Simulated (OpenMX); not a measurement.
## A series of single points on Ba

System: Ba (1 atom in the cell).
Method: Kohn-Sham DFT of a periodic cell, PBE, OpenMX 2013 PBE set, no spin polarisation (OpenMX 3.8.5).

The 7 runs differ only in the geometry, by an even scaling of the cell at fixed fractional positions. The structure derives from an entry of the Crystallography Open Database.

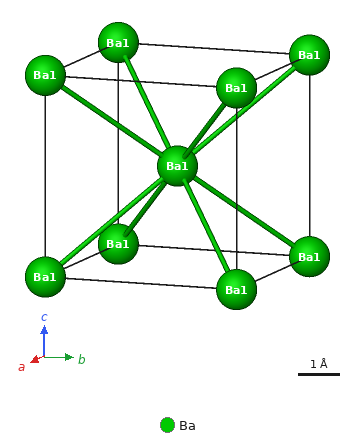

Figure 1. The structure of run 4 (ball-and-stick view of the cell 2 times as large as that of the calculation, set on its symmetry axes, seen slightly off an axis; atoms are numbered from 1 in the order of the input).

## Input of run 4
```
System.CurrrentDirectory             ./
System.Name                          Ba
DATA.PATH                            ./DFT_DATA13
level.of.stdout                      1
level.of.fileout                     1
Species.Number                       1
<Definition.of.Atomic.Species
  Ba  Ba10.0-s3p2d2f1        Ba_PBE13
Definition.of.Atomic.Species>

Atoms.Number                         1
Atoms.SpeciesAndCoordinates.Unit     FRAC
<Atoms.SpeciesAndCoordinates
    1  Ba    0.0000000000    0.0000000000    0.0000000000   5.000  5.000
Atoms.SpeciesAndCoordinates>

Atoms.UnitVectors.Unit               Ang
<Atoms.UnitVectors
    -2.5065000000    2.5065000000    2.5065000000
     2.5065000000   -2.5065000000    2.5065000000
     2.5065000000    2.5065000000   -2.5065000000
Atoms.UnitVectors>

scf.XcType                           GGA-PBE
scf.SpinPolarization                 off
scf.ElectronicTemperature            580.226
scf.energycutoff                     300.0
scf.maxIter                          100
scf.EigenvalueSolver                 band
scf.Kgrid                            9 9 9
scf.Mixing.Type                      rmm-diisk
scf.Init.Mixing.Weight               0.05
scf.Min.Mixing.Weight                0.001
scf.Max.Mixing.Weight                0.3
scf.Mixing.History                   25
scf.Mixing.StartPulay                8
scf.criterion                        1.0e-8
scf.stress.tensor                    on
MD.Type                              nomd
Band.dispersion                      on
Band.Nkpath                          6
<Band.kpath
   17   0.000000  0.000000  0.000000    0.500000 -0.500000  0.500000  G H
   12   0.500000 -0.500000  0.500000    0.000000  0.000000  0.500000  H N
   12   0.000000  0.000000  0.500000    0.000000  0.000000  0.000000  N G
   15   0.000000  0.000000  0.000000    0.250000  0.250000  0.250000  G P
   15   0.250000  0.250000  0.250000    0.500000 -0.500000  0.500000  P H
    9   0.250000  0.250000  0.250000    0.000000  0.000000  0.500000  P N
Band.kpath>
```

Command:
```bash
openmx Ba.dat -nt 1 > Ba.std
```

Run 3 has the same physical settings and fractional positions; its lattice vectors (Å) are:
```
  -2.489677    2.489677    2.489677
   2.489677   -2.489677    2.489677
   2.489677    2.489677   -2.489677
```

## Results, with one run withheld

```tsv
run	volume per atom (Å³)	free energy per atom, from the lowest run given (meV)
1	59.209	12.40
2	60.469	6.65
3	61.729	?
4	62.989	0.62
5	64.249	0.00
6	65.508	0.63
7	66.768	2.68
```

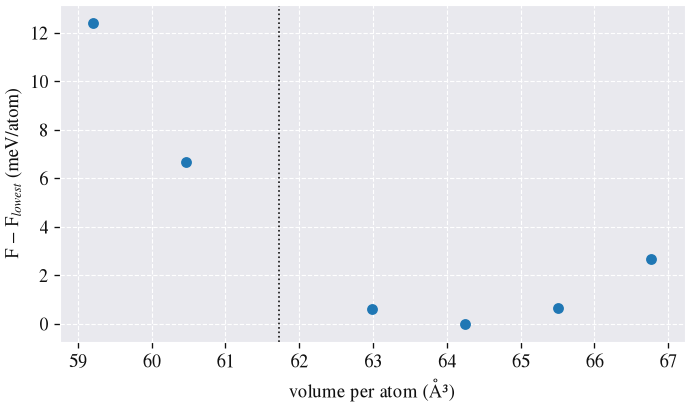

Figure 2. Free energy per atom of the runs given; the dotted line marks run 3.

Estimate the energy of run 3 from the others.

A cubic polynomial in V^(−2/3) (the Birch–Murnaghan form), fitted to the 6 runs given, misses them by at most 0.05 meV per atom. With x = V^(−2/3) − 0.06309 Å⁻², it reads F = 0.49582 + 1495.7 x + 1.041e+06 x² − 3900 x³ (meV per atom). At run 3 it gives 2.80 meV per atom, and the run itself gives 2.89. The fit has its minimum at 64.198 Å³ per atom, where V d²F/dV² gives 8.98 GPa: the bulk modulus at this level, since symmetry fixes the shape and the positions.

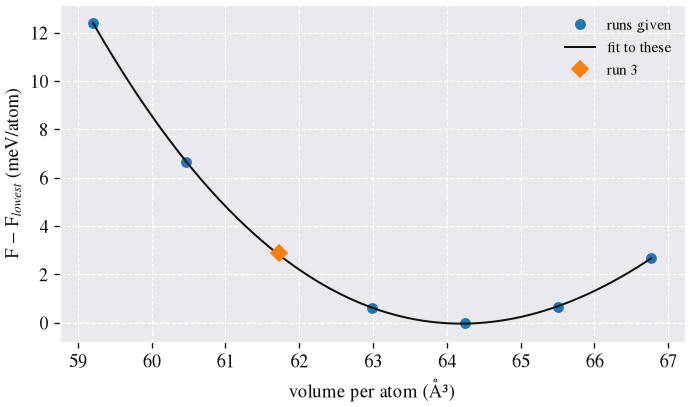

Figure 3. The fit and the withheld run.

## Some lines of the output (run 3)
```
[...]
  Cell_Volume =    416.567804351506 (Bohr^3)
        Total energy (Hartree) at MD = 1
   kloop=0
   kloop=1
   kloop=364
```

Notes: With a small basis of atomic orbitals these values can differ much from converged plane-wave results.

Wall-clock times: PBE single point (6 runs), 54 to 62 s each; PBE band structure, 64 s. They ran on one thread of Arm Neoverse V1. This isn't a like-for-like benchmark. The hosts were shared with other jobs, which can slow a run.
